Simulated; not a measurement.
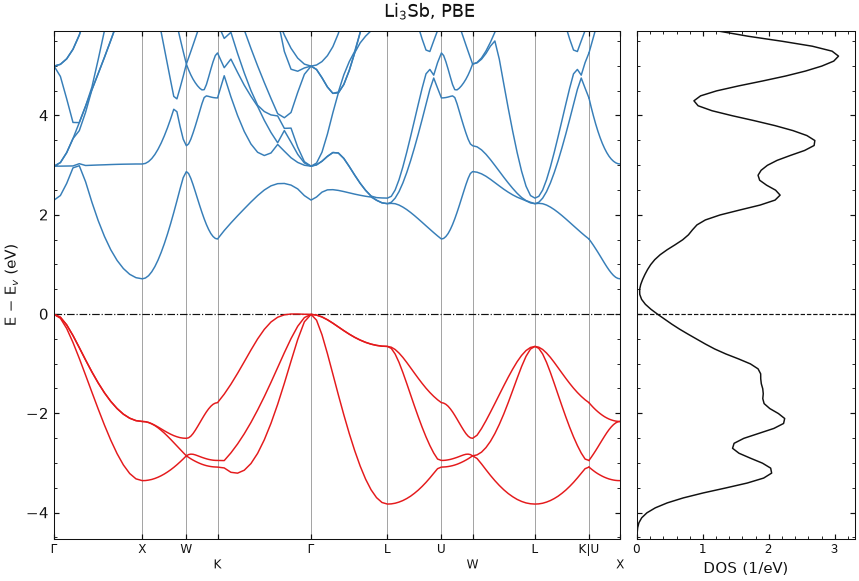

Band structure and density of states. Energies are counted from the top of the valence band. The DOS curve is built from the levels of the k mesh with Gaussians 0.55 eV wide, which also blur the band edges; ripples of that width can come from the mesh.

Calculation on Li₃Sb, space group Fm-3m (No. 225), 4 atoms in the primitive cell; cubic a = 6.545 Å.

Method: PBE, built-in PAW, no spin polarisation, no spin-orbit coupling, 7×7×7 k mesh, 420 eV cutoff, Fermi-Dirac smearing of 0.05 eV.

Q: What does the band structure say about the gap?

A: The material is gapped. The gap along this path is 0.71 eV and indirect, from the valence-band top between K and Γ to the conduction-band bottom at X; the smallest direct gap is 2.30 eV, at Γ. At Γ the top valence band lies only 0.01 eV lower.

Q: What are the direct gaps at L, X and K?

A: The direct gaps are 2.88 eV at L, 2.87 eV at X and 3.30 eV at K.

Spin-orbit coupling is left out, which matters for Sb. LDA, GGA and most meta-GGA functionals understate gaps. The cell comes from a database of computed structures, and whether it is the stable form of this composition wasn't checked.

Cost: the PBE band structure behind this (4 atoms in its input) took 5.9 s on 2 threads of Arm Neoverse N1, with a peak memory of 0.36 GiB. Command: `dft run input.yaml --threads 2 --pin off --max-ram 5632MiB --backend cpu --events-out ev --progress --plain --runs-dir out`. The host was shared, and the program was a development build.
